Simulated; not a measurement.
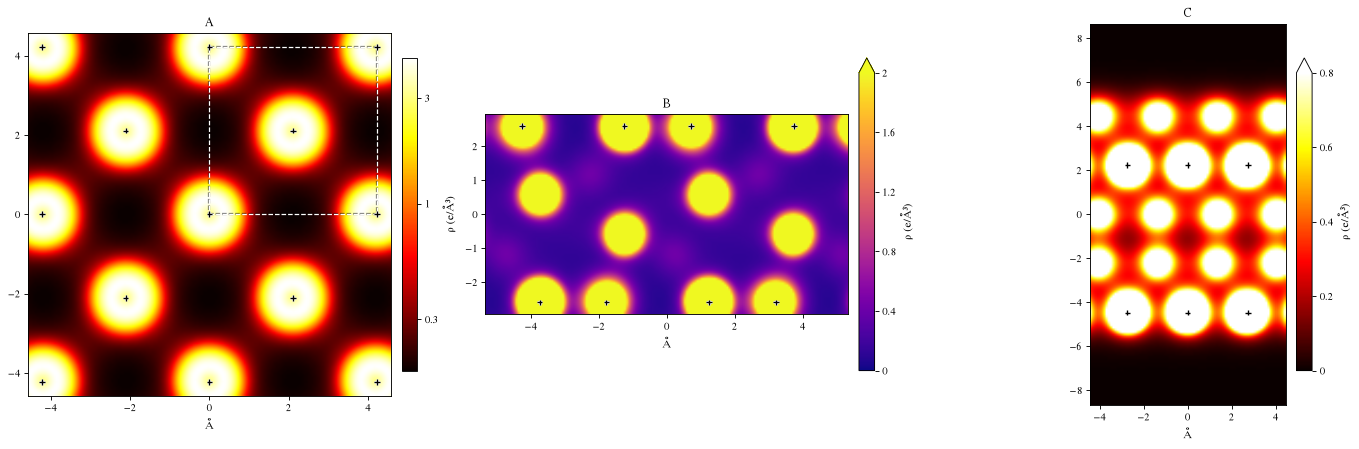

The valence pseudo-density of 3 systems, each on a plane through atoms (crosses mark nuclei in the plane).

These are results of an electronic-structure code, DFT PBE, scalar-relativistic, plane waves, PAW, not measurements.

System 1: TiO, the (101) plane of the conventional cell. Space group P-62m; a structure from a database of computed crystals, not necessarily the ambient phase; computed pressure about 3 GPa in this cell; computed without spin polarisation.

System 2: Ta, the (010) plane of the conventional cell. Space group Fm-3m; computed without spin polarisation.

```
Ta
1.0
     4.22302    0.00000    0.00000
     0.00000    4.22302    0.00000
     0.00000    0.00000    4.22302
Ta
4
Direct
  0.00000 0.50000 0.50000
  0.50000 0.00000 0.50000
  0.50000 0.50000 0.00000
  0.00000 0.00000 0.00000
```

System 3: Ir (slab), the (010) plane of the calculation cell, a cut from vacuum to vacuum. Not relaxed (largest force component 0.5 eV/Å); computed without spin polarisation.

**Which map belongs to which system?**

Panel A is system 2, Ta: the plane holds Ta. Ta–Ta (2.99 Å): ρ at the midpoint is about 0.27 e/Å³. Panel B is system 1, TiO: the plane holds Ti and O. Ti–O (1.97 Å): ρ at the midpoint is about 0.68 e/Å³. Panel C is system 3, Ir: the plane holds Ir. Ir–Ir (2.74 Å): ρ at the midpoint is about 0.43 e/Å³.

Wall time of the runs: PBE cell relaxation, 11 s; PBE single point (2 runs, 5 to 6 atoms), 24 to 36 s each. They ran on one thread of various Arm Neoverse and Intel Xeon processors. Launch command: `dft run input.yaml --threads 1 --pin off --max-ram 2560MiB --backend cpu --events-out ev --progress --plain --runs-dir out`. Each time covers all that its run computed. The hosts were shared, so the times are rough. The program was a development build.
